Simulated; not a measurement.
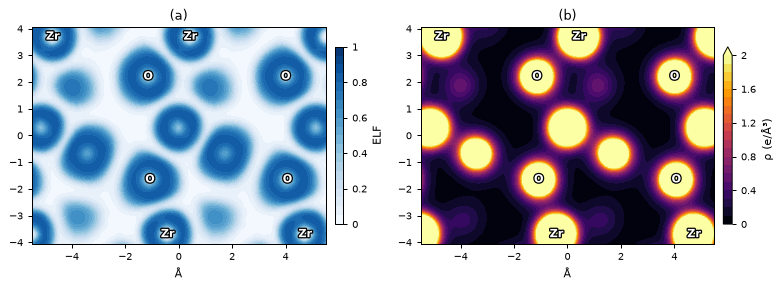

Figure 1: ZrO2. (a) ELF; (b) valence charge density (pseudo) on the (011) plane of the conventional cell.

Space group P2₁/c; computed pressure about 5 GPa in this cell.

These are results of an electronic-structure code Kohn-Sham DFT of a periodic cell, PBE, built-in PAW, not measurements.

The density is the valence pseudo-density of a PAW calculation; it isn't the true density close to the nuclei.

What does the map show?

Answer. The section cuts through Zr and O sites. Atoms just off the plane (Zr, 0.3 Å away and O, 0.3 Å away) can leave unmarked features too. Zr–O (2.15 Å): the density is about 0.59 e/Å³ at the midpoint; the ELF peaks at about 0.85 in the valence shell of O, 0.6 Å from its nucleus, and drops to about 0.20 between the two atoms (no shared electron pair shows on this line). Between the atoms the lowest density in this plane is 0.03 e/Å³. The features right at Zr lie inside the PAW spheres, where the map follows smoothed inner orbitals and isn't to be read closely.

Metal or insulator at this level of theory?

Answer. It is gapped, with a Kohn–Sham gap of 3.7 eV on the k-point mesh, an upper bound to the gap of this method.

Run time: the PBE single point behind this (12 atoms in its input) needed 20 s of wall time on 2 threads of Arm Neoverse V2, with a peak memory of 0.73 GiB. The command was `dft run input.yaml --threads 2 --pin off --max-ram 5120MiB --backend cpu --events-out ev --progress --plain --runs-dir out`. The host was shared, and the program was a development build.
